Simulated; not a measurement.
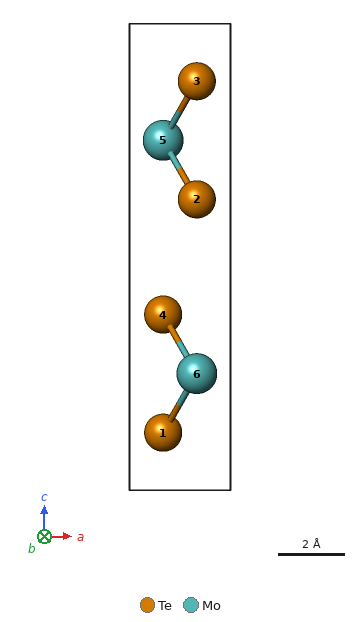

Fig. 1: The structure as given in the input (ball-and-stick view of the cell of the calculation, along the b axis; atoms are numbered from 1 in the order of the input). Near neighbours in the crystal (not all of them lie inside the picture): Te has 3 Mo at 2.72 Å; Mo has 6 Te at 2.72 Å.

Band-structure calculation, with input and output: MoTe2 (part 1 of 2)

The run: band-structure calculation of MoTe2 (6 atoms in the cell). Method and program: DFT, PBE, plane waves, PAW, no spin polarisation.

The structure derives from a Materials Project entry. The geometry comes from this level: r2scan-rvv10 (a point of a series of strains). Figures and captions count atoms from 1; the log counts them from 0 in places.

Output
```
scf.n_extra_bands = 5 over 46 filled bands (N_el = 92.0): the run solves 51 bands
Engine: dft, x86_64-unknown-linux-gnu
Pseudopotentials: kind: paw
Pseudopotential: Te, paw, valence charge 16, recommended cutoff 420 eV (normal), Te.paw
Pseudopotential: Mo, paw, valence charge 14, recommended cutoff 420 eV (normal), Mo.paw
Functional definition: PBE
  parameter kappa = 0.804
  parameter beta = 0.06672455060314922
  exchange = pbe_x(kappa = kappa, mu = beta*pi^2/3)
  correlation = pbe_c(beta = beta)
Crystal: 6 atoms, lattice volume = 154.036 Å³
Basis set: ecut = 420 eV, 2981 PW (Γ), exchange–correlation on 48×48×192 points (8 copies of the dense FFT grid, shifted against one another)
Bands: 51, of which v1, the nominal top of the filled ones, is band 46 counted from 1 (45 counted from 0)
Symmetry: 12 space group operations
Space group: P-3m1 (ITA 164), of the structure as read, at distance tolerance 5.4e-5 Å
k-points: 38 of 288
Non-local potential: Te, projectors of the file, l = 0: 2, l = 1: 2, l = 2: 2, l = 3: 2
Non-local potential: Mo, projectors of the file, l = 0: 3, l = 1: 2, l = 2: 2, l = 3: 1
PAW form: soft (Blöchl's): semilocal exchange-correlation on the pseudo side does not see the compensation charge
PAW one-centre angular grid: Te, 590 points (default); XC on 64 Gauss nodes
PAW one-centre angular grid: Mo, 590 points (default); XC on 64 Gauss nodes
Initial density: superposition of atomic densities (neutral atoms: chi_scale 0, normalization atom), corrected by the library's trained network
Initial wavefunctions: pseudopotential atomic-orbital guess
Functional: x = pbe(κ = 0.804, μ = 0.2195149727645171), c = pbe(β = 0.06672455060314922)
SCF iter   1: F=—  HF=-37833.424828 eV  |F-HF|=—  |Δ(HF+E_count)|=         —  Δρ=4.12e-3  dr2=7.66e-3  ethr=1.77e-3  ⟨swp⟩=6.8  Hψ=7473  notcnv=0
preconditioner: auto → Resta (q_TF=auto, 2.504 Å⁻¹)  ε∞=9.3  [insulator: Δε(μ)=0.828 eV  Ē_g=6.228 eV  σ=0.020 eV  W_gap=1.00  n_scr=52 (ndim 8)  ℏωp=18.0 eV  f_vac=0.026  D(μ)=0.00/eV (n_scr^D=0)  ε∞_Penn≈9.3]
SCF iter   2: F=—  HF=-37833.433129 eV  |F-HF|=—  |Δ(HF+E_count)|=   8.30e-3  Δρ=2.43e-3  dr2=2.80e-3  ethr=8.32e-6  ⟨swp⟩=2.1  Hψ=3203  notcnv=0  defer=32
SCF iter   3: F=—  HF=-37833.437464 eV  |F-HF|=—  |Δ(HF+E_count)|=   4.34e-3  Δρ=2.42e-4  dr2=1.97e-4  ethr=3.04e-6  ⟨swp⟩=2.0  Hψ=2746  notcnv=0  defer=32
SCF iter   4: F=—  HF=-37833.437483 eV  |F-HF|=—  |Δ(HF+E_count)|=   1.86e-5  Δρ=1.33e-4  dr2=3.75e-5  ethr=2.14e-7  ⟨swp⟩=2.0  Hψ=2425  notcnv=0  defer=32
SCF iter   5: F=—  HF=-37833.437517 eV  |F-HF|=—  |Δ(HF+E_count)|=   3.39e-5  Δρ=5.60e-5  dr2=6.04e-6  ethr=4.08e-8  ⟨swp⟩=2.0  Hψ=2423  notcnv=0  defer=32
SCF iter   6: F=—  HF=-37833.437528 eV  |F-HF|=—  |Δ(HF+E_count)|=   1.16e-5  Δρ=1.93e-5  dr2=8.14e-7  ethr=6.56e-9  ⟨swp⟩=2.0  Hψ=2571  notcnv=0  defer=32
SCF iter   7: F=-37833.437530 eV  HF=-37833.437530 eV  |F-HF|=3.41e-8  |Δ(HF+E_count)|=   1.47e-6  Δρ=6.19e-6  dr2=9.49e-8  ethr=1.09e-10  ⟨swp⟩=10.8  Hψ=13701  notcnv=0
SCF 1 converged in 7 iterations: F = -37833.437530 eV  dr2 = 9.49e-8
  greatest PAW one-centre occupation: 0.998 electrons in one spin orbital (limit 2), on the Mo atom at site 5 (counted from 0), in its partial waves of l = 0
```

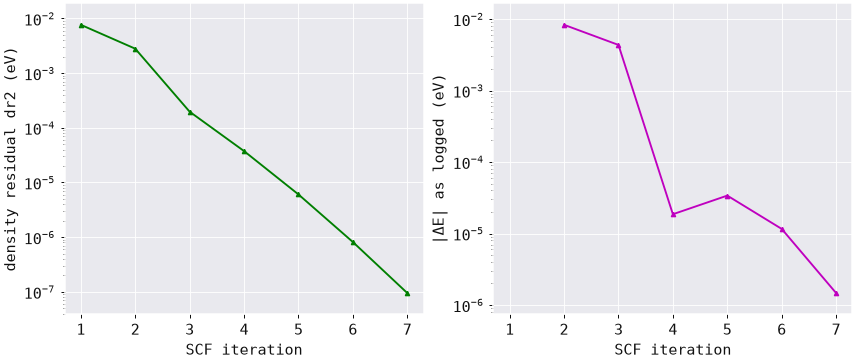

Fig. 2: Convergence of the self-consistent field: density residual dr2 and size of the energy change against the SCF iteration. The residual falls at every step.

```
NSCF: frozen V_eff on 7 k-points
SCF converged after 7 iterations
Free energy (F): -37833.437530 eV
Harris-Foulkes:  -37833.437530 eV  (|F-HF|=3.41e-8)
Internal energy: -37833.437530 eV  (E = F + TS)
E sigma→0 (E₀):  -37833.437530 eV
Fermi energy:    12.369484 eV
--- Per-component energies (eV) ---
  E_band       = -1186.574695
  E_kinetic    = 1608.314360
  E_local      = -7743.835388  (includes V_loc(G=0)·N_el)
  E_nonlocal   = -952.651300
  E_hartree    = 4294.220474
  E_xc         = -865.411481
  E_vxc        = -876.443167  (∫ρ·V_xc dr)
  E_paw        = -25053.927868  (= ΣΔE_a)
  E_vpaw       = -1810.402450  (= ΣTr[D̂ρ^β])
  E_aug_tail   = -0.000580  (compensation charges beyond the density's cutoff)
  E_ewald      = -9120.145747
  E_smearing   = -0.000000  (= −TS)
  E_closure    = 0.000000  (closes the sum)
  Σ components = -37833.437530   (vs F -37833.437530, Δ=0.00e0)
--- Forces (eV/Å), atoms counted from 1 ---
  atom   1  Te    -0.00000000    -0.00000000    -0.19824842
  atom   2  Te    -0.00000000     0.00000000    -0.19843734
  atom   3  Te     0.00000000     0.00000000     0.19824842
  atom   4  Te     0.00000000    -0.00000000     0.19843734
  atom   5  Mo     0.00000000    -0.00000000    -0.00002743
  atom   6  Mo    -0.00000000     0.00000000     0.00002743
  max |Σ_I F_I| component: 2.31e-18 eV/Å
--- Stress (GPa, compression-positive) ---
        1.499773       0.000000       0.000000
        0.000000       1.499773       0.000000
        0.000000       0.000000       2.738860
  P = ⅓ Tr σ = 1.9128 GPa (19.128 kbar)
--- Band table (eV; the first three rows and the last of 38) ---
  k-point 0: bands = ["-48.8321", "-48.8321", "-24.6954", "-24.6954", "-24.6951", "-24.6951", "-24.6836", "-24.6836", "-24.6835", "-24.6835", "-24.6298", "-24.6298", "-24.6288", "-24.6288", "-24.6188", "-24.6188", "-24.6179", "-24.6179", "-24.6076", "-24.6065", "-24.5981", "-24.5970", "-22.9828", "-22.9828", "-22.8538", "-22.8538", "-22.8538", "-22.8538", "-0.9283", "-0.6707", "-0.0435", "0.3670", "6.2540", "7.3893", "9.0678", "10.1363", "10.1363", "10.1490", "10.1490", "10.9188", "10.9188", "10.9475", "10.9475", "11.0312", "11.5780", "11.9831", "14.8513", "14.8513", "14.9571", "14.9571", "15.0903"]
  k-point 1: bands = ["-48.8321", "-48.8321", "-24.6953", "-24.6953", "-24.6953", "-24.6953", "-24.6836", "-24.6836", "-24.6836", "-24.6836", "-24.6293", "-24.6293", "-24.6293", "-24.6293", "-24.6183", "-24.6183", "-24.6183", "-24.6183", "-24.6070", "-24.6070", "-24.5975", "-24.5975", "-22.9828", "-22.9828", "-22.8538", "-22.8538", "-22.8538", "-22.8538", "-0.8240", "-0.8238", "0.1836", "0.1838", "6.7030", "6.7035", "10.0443", "10.0448", "10.1425", "10.1425", "10.1425", "10.1425", "10.9332", "10.9332", "10.9333", "10.9333", "11.8861", "11.8866", "14.8852", "14.8852", "14.8853", "14.8853", "15.2119"]
  k-point 2: bands = ["-48.8315", "-48.8315", "-24.6946", "-24.6944", "-24.6939", "-24.6937", "-24.6847", "-24.6846", "-24.6823", "-24.6822", "-24.6304", "-24.6301", "-24.6294", "-24.6292", "-24.6206", "-24.6198", "-24.6190", "-24.6180", "-24.6069", "-24.6059", "-24.5973", "-24.5963", "-22.9783", "-22.9783", "-22.8627", "-22.8627", "-22.8554", "-22.8554", "-0.8327", "-0.5763", "0.0261", "0.4288", "6.3605", "7.4907", "9.0082", "9.9187", "9.9399", "10.2120", "10.2300", "10.5485", "10.7881", "10.8227", "10.9337", "11.0535", "11.7828", "11.8881", "14.5035", "14.5804", "14.6591", "14.7477", "14.8658"]
  k-point 37: bands = ["-48.8227", "-48.8227", "-24.6991", "-24.6991", "-24.6782", "-24.6782", "-24.6725", "-24.6725", "-24.6720", "-24.6720", "-24.6484", "-24.6484", "-24.6363", "-24.6363", "-24.6238", "-24.6238", "-24.6237", "-24.6237", "-24.6005", "-24.6005", "-24.5858", "-24.5858", "-22.9632", "-22.9632", "-22.9205", "-22.9205", "-22.9086", "-22.9086", "1.4662", "1.4662", "1.7004", "1.7004", "7.2878", "7.2879", "7.4277", "7.4277", "8.0252", "8.0253", "8.4861", "8.4861", "9.2311", "9.2311", "10.0578", "10.0578", "11.7932", "11.7934", "12.9146", "12.9146", "13.6741", "13.6744", "14.3382"]
```

File rho_z.tsv
```
# z_ang	rho[e/angstrom^3]
# format = dft-planar-average/11
# lattice	3.542131199	0.000000000	0.000000000
# lattice	-1.771065600	3.067575602	0.000000000
# lattice	0.000000000	0.000000000	14.176275555
# sites	6
# site	52	-0.000000000	2.045050401	1.749339136
# site	52	1.771065600	1.022525201	8.837826696
# site	52	1.771065600	1.022525201	12.426936419
# site	52	-0.000000000	2.045050401	5.338448859
# site	42	-0.000000000	2.045050401	10.632380980
# site	42	1.771065600	1.022525201	3.543894574
0.000000	4.486508e-2
0.147670	4.838893e-2
0.295339	5.909743e-2
0.443009	7.837561e-2
0.590678	1.075851e-1
0.738348	1.488993e-1
0.886017	2.034220e-1
1.033687	2.902891e-1
1.181356	4.591554e-1
1.329026	7.325054e-1
1.476695	1.054226e0
1.624365	1.310429e0
1.772034	1.394168e0
1.919704	1.271177e0
2.067374	1.001941e0
2.215043	7.051365e-1
2.362713	4.875487e-1
2.510382	3.871331e-1
2.658052	3.758413e-1
2.805721	4.326653e-1
2.953391	5.617404e-1
3.101060	7.399625e-1
3.248730	9.107099e-1
3.396399	1.022830e0
3.544069	1.059802e0
3.691738	1.022654e0
3.839408	9.103621e-1
3.987077	7.395260e-1
4.134747	5.613607e-1
4.282417	4.324466e-1
4.430086	3.757889e-1
4.577756	3.872502e-1
4.725425	4.879240e-1
4.873095	7.057777e-1
5.020764	1.002661e0
5.168434	1.271681e0
5.316103	1.394219e0
5.463773	1.309994e0
5.611442	1.053492e0
5.759112	7.317627e-1
5.906781	4.586258e-1
6.054451	2.900056e-1
6.202121	2.032668e-1
6.349790	1.487812e-1
6.497460	1.074934e-1
6.645129	7.830509e-2
6.792799	5.904237e-2
6.940468	4.834255e-2
7.088138	4.482194e-2
7.235807	4.834255e-2
7.383477	5.904237e-2
7.531146	7.830509e-2
7.678816	1.074934e-1
7.826485	1.487812e-1
7.974155	2.032668e-1
8.121825	2.900056e-1
8.269494	4.586258e-1
8.417164	7.317627e-1
8.564833	1.053492e0
8.712503	1.309994e0
8.860172	1.394219e0
9.007842	1.271681e0
9.155511	1.002661e0
9.303181	7.057777e-1
9.450850	4.879240e-1
9.598520	3.872502e-1
9.746189	3.757889e-1
9.893859	4.324466e-1
10.041529	5.613607e-1
10.189198	7.395260e-1
10.336868	9.103621e-1
10.484537	1.022654e0
10.632207	1.059802e0
10.779876	1.022830e0
10.927546	9.107099e-1
11.075215	7.399625e-1
11.222885	5.617404e-1
11.370554	4.326653e-1
11.518224	3.758413e-1
11.665893	3.871331e-1
11.813563	4.875487e-1
11.961232	7.051365e-1
12.108902	1.001941e0
12.256572	1.271177e0
12.404241	1.394168e0
12.551911	1.310429e0
12.699580	1.054226e0
12.847250	7.325054e-1
12.994919	4.591554e-1
13.142589	2.902891e-1
13.290258	2.034220e-1
13.437928	1.488993e-1
13.585597	1.075851e-1
13.733267	7.837561e-2
13.880936	5.909743e-2
14.028606	4.838893e-2
```

Cost: the PBE single point behind this (6 atoms in its input) took 6.7 s of wall time on 4 threads of Intel Xeon at 2.7 GHz, with a peak memory of 0.65 GiB. The command was `dft run input.yaml --threads 4 --pin off --max-ram 4608MiB --backend cpu --events-out ev --progress --plain --runs-dir out`. The host was shared with other jobs. The program was a development build.
